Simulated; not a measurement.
BaZnPF

```cif
data_structure
_symmetry_space_group_name_H-M 'P 1'
_symmetry_Int_Tables_number 1
_cell_length_a 4.2081
_cell_length_b 4.2081
_cell_length_c 9.5751
_cell_angle_alpha 90.000
_cell_angle_beta 90.000
_cell_angle_gamma 90.000
_cell_volume 169.55
loop_
_atom_site_label
_atom_site_type_symbol
_atom_site_fract_x
_atom_site_fract_y
_atom_site_fract_z
_atom_site_occupancy
Ba1 Ba 0.50000 0.00000 0.33177 1
Ba2 Ba 0.00000 0.50000 0.66823 1
Zn1 Zn 0.50000 0.50000 0.00000 1
Zn2 Zn 0.00000 0.00000 0.00000 1
P1 P 0.00000 0.50000 0.14910 1
P2 P 0.50000 0.00000 0.85090 1
F1 F 0.50000 0.50000 0.50000 1
F2 F 0.00000 0.00000 0.50000 1
```

Space group P4/nmm.

Level of theory: DFT, PAW plane waves, PBE.

In a PAW calculation such maps are meaningful between the atoms, not at the nuclei.

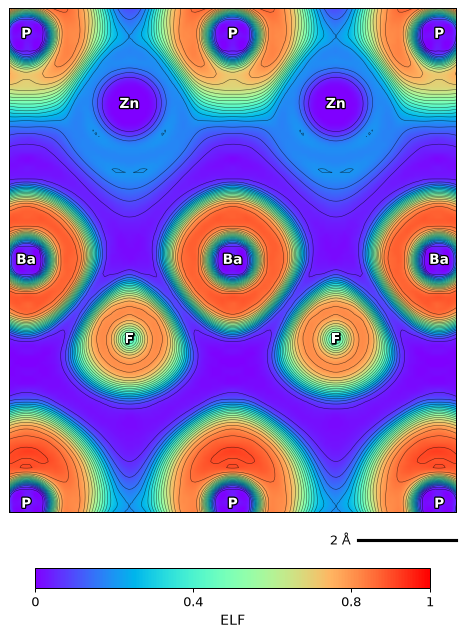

Figure 1. ELF on the (100) plane of the conventional cell.

Q: Interpret the plot.

A: The plane passes through Ba, Zn, P and F nuclei. Zn–P (2.54 Å): the ELF peaks at about 0.80 in the valence shell of P, 0.9 Å from its nucleus, and is about 0.55 at the midpoint. Ba–F (2.65 Å): the ELF is about 0.15 at the midpoint (a largely ionic contact). The features right at Ba lie inside the PAW spheres, where the map follows smoothed inner orbitals and isn't to be read closely.

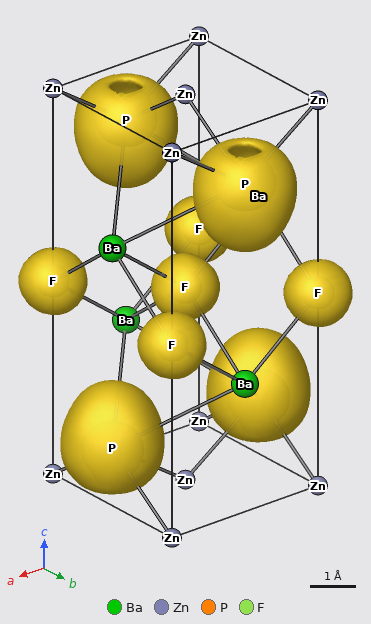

Figure 2. Isosurface of the ELF at 0.75 (yellow), seen at an oblique angle. Core shells and regions of very low density are left out. Sticks mark near contacts.

Q: Identify the bonds, lone pairs and shells in this picture.

A: The ELF exceeds this value in two regions wrapped around F (the valence shell of each) and two regions wrapped around P (the valence shell of each), counted in one cell of 8 atoms. Any copies at cell faces, edges or corners count once.

Q: How much charge does the calculation move between the atoms?

A: Electrons move from Ba and Zn towards P and F. Bader charges: Ba +1.53, Zn +0.54, P −1.23 and F −0.84 e.

Time and hardware: the run behind this (8 atoms in its input) took 1.8 min of wall time on one thread (processor not recorded). The command was `dft run input.yaml --threads 1 --pin off --max-ram 2560MiB --backend cpu --events-out ev --progress --plain --runs-dir out`. The program was a development build.
